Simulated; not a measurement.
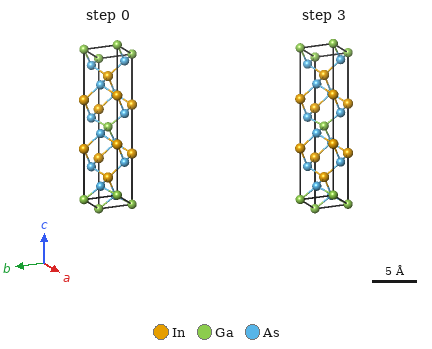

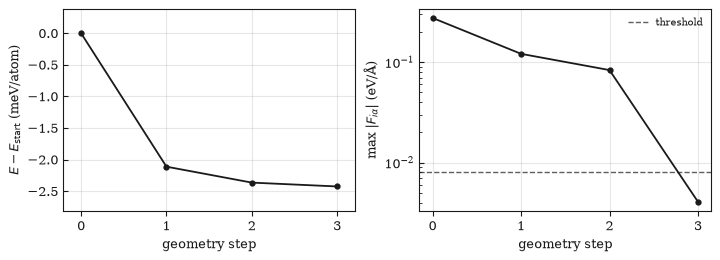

First and last geometry of a relaxation of crystalline In₂GaAs₃ (set up in Imm2), with the history of the run. The picture is a ball-and-stick view of the cell of the calculation, seen from a free direction.

Case: uniaxial strain along a of -4.0 %; b, c and atoms relaxed.

Level of theory: DFT PBEsol, scalar-relativistic, plane waves, PAW. Set-up: plane-wave cutoff 420 eV; k-point mesh 8 × 8 × 2; occupations gaussian; smearing width 0.1 eV; no spin polarisation; cell relaxed at fixed a, angles; force threshold 0.008 eV/Å; at most 40 steps.

Q: Read the history and describe the run.

A: The run was cut off at its time limit before it had confirmed the relaxation, so the last structure need not be the relaxed one. The energy falls by 2.4 meV per atom in 3 geometry steps. Largest force component: 0.28 eV/Å at the start, 0.0041 eV/Å at the end. The pressure goes from 1.39 to 1.19 GPa. The largest moves relative to the cell, 0.011 Å, are those of In atoms. By element the largest moves are In 0.011 Å, As 0.011 Å, Ga 0.008 Å. Cell: a unchanged at 4.027 Å, b 4.237 → 4.203 Å (−0.8 %), c 18.096 → 18.262 Å (+0.9 %). Volume +0.1 %. Among the contacts that change: As–In 2.579 → 2.602 Å, As–In 2.628 → 2.610 Å, As–Ga 2.506 → 2.488 Å, As–Ga 2.438 → 2.456 Å. The space group stays Imm2 (No. 44).

Cost: the PBEsol cell relaxation behind this (12 atoms in its input) was stopped at its time limit after 4.2 min of wall time on one thread of AMD EPYC 9R45 (Zen 5), with a peak memory of 1.3 GiB. Launch command: `dft run input.yaml --threads 1 --pin off --max-ram 2560MiB --backend cpu --events-out ev --progress --plain --runs-dir out`. The host was shared, so the time is rough. The program was a development build.
